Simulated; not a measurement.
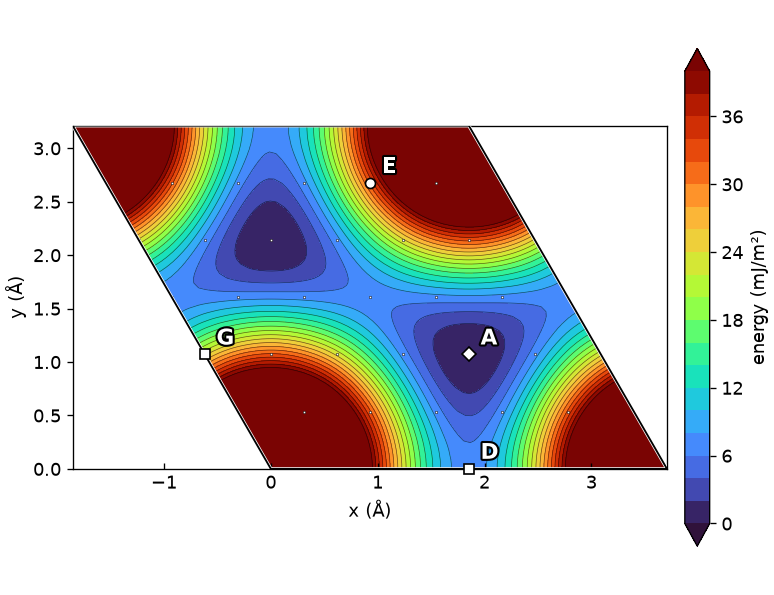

A bilayer of two PtSe₂ sheets (1T type), the upper one turned by 180 degrees about the normal (6 atoms in the cell). The upper layer of a bilayer is slid over the lower one; relaxed at each slide: nothing; the origin of the map has Se4 above Se3; the distance between the facing planes is held at 3.56 Å. Places are given modulo a cell vector. The map is drawn in real space over the plane of the slide. The grid has 6 × 6 points; 7 points were computed and 29 follow by symmetry. Energies: mJ/m², counted from the lowest grid point. At a held distance the lowest stacking need not be the one that binds best once the distance relaxes. Level of theory: DFT PBE+D3(BJ), scalar-relativistic, plane waves, PAW. Settings: cutoff 420 eV, k-mesh 9×9×1, gaussian smearing 0.05 eV, no spin polarisation.

The picture shows filled contours, dots at the grid points, the outline of one cell of the plane, one colour for all values above the top of the scale, lettered points. Between grid points the surface is interpolated.

What kind of point is each of A, D, E, G: minimum, saddle, maximum or slope?

Answer. A: minimum; D: saddle point; E: on a slope; G: on a slope. (In these two coordinates alone; a stationary point may lie a little off the grid point.)

Rank the lettered points by energy, lowest first.

Answer. A (0 mJ/m²), D (7 mJ/m²), G (24 mJ/m²), E (32 mJ/m²).

PAW datasets: the set soft_1.

Cost: the run behind this (6 atoms in its input) needed 6.5 min (wall time) on one thread of Arm Neoverse V2. Launch command: `dft run input.yaml --threads 1 --pin off --max-ram 3072MiB --backend cpu --events-out ev --progress --plain --runs-dir out`. The host was shared, so the time is rough. The program was a development build.
